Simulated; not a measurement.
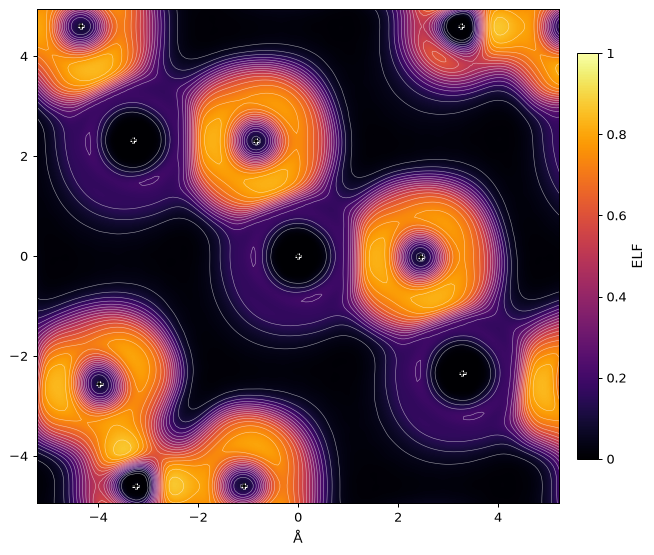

The electron localisation function on a plane through atoms (crosses mark nuclei in the plane).

Level of theory: DFT PBEsol, scalar-relativistic, plane waves, PAW.

Candidates:
A. Ga16As15Se (cell charge +1, with a compensating background) (cell with a defect), a = 9.80 Å, b = 9.80 Å, c = 9.80 Å, α = 109.47°, β = 109.47°, γ = 109.47°. 
B. Ga16As15O (cell with a defect), a = 9.80 Å, b = 9.80 Å, c = 9.80 Å, α = 109.47°, β = 109.47°, γ = 109.47°. The program warned that a starting moment wasn't kept; spin-polarised.
C. Zn15BSe16 (cell with a defect), a = 9.76 Å, b = 9.76 Å, c = 9.76 Å, α = 109.47°, β = 109.47°, γ = 109.47°. Spin-polarised.

Which system is this?

Candidate C: Zn15BSe16 on the (001) plane of the calculation cell, which holds B, Zn and Se. B–Se (2.17 Å): the ELF peaks at about 0.85 between the atoms. Zn–Se (2.47 Å): the ELF is about 0.60 at the midpoint.

Timing: 3 timed runs behind this (PBEsol relaxation; inputs of 32 atoms) took 28 s to 2.3 min of wall time each, on 8 threads of Arm Neoverse V1 or Arm Neoverse V2. The hosts were shared, so the times are rough. The program was a development build.
